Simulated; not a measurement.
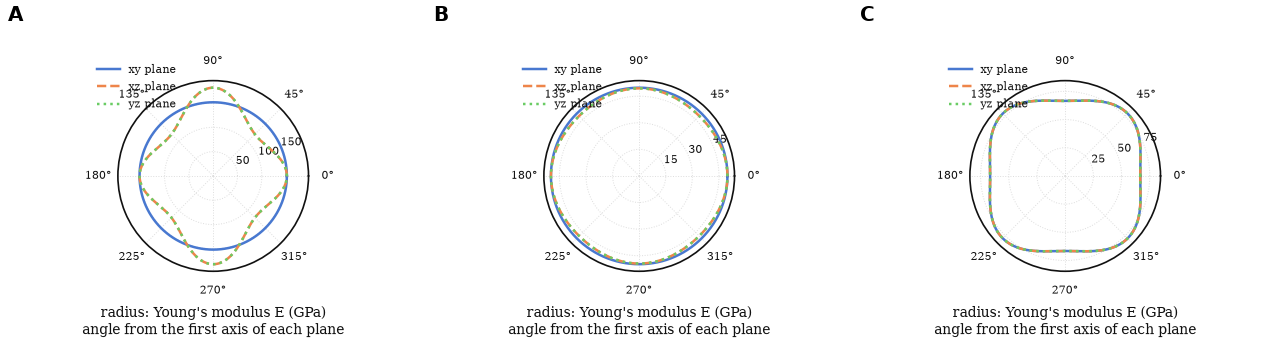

Each panel shows the Young's modulus as a function of direction in the xy, xz and yz planes for one of these solids: CdS, Fm-3m (No. 225), 20.9 Å³/atom; MgS, P6_3mc (No. 186), 22.7 Å³/atom; SiGe, P6_3mc (No. 186), 21.3 Å³/atom.

How it was computed, with an electronic-structure code: plane-wave DFT, no spin polarisation; elastic constants in Voigt order on the axes of the given cell. Level: PBEsol.

Match the panels to the solids.

Answer. A is SiGe (E along x, y, z: 151, 151, 181 GPa); B is MgS (E along x, y, z: 49.8, 49.8, 49.4 GPa); C is CdS (E along x, y, z: 66.5, 66.5, 66.5 GPa).

For CdS, limits of the calculation: cell stressed by over 3 GPa.

Timing: 3 timed runs behind this (PBEsol elastic-constant) took 3.8 s to 1.7 min of wall time each, on 2 threads of AMD EPYC 7R43 (Zen 3) or Arm Neoverse V2. Shared hosts; development build.
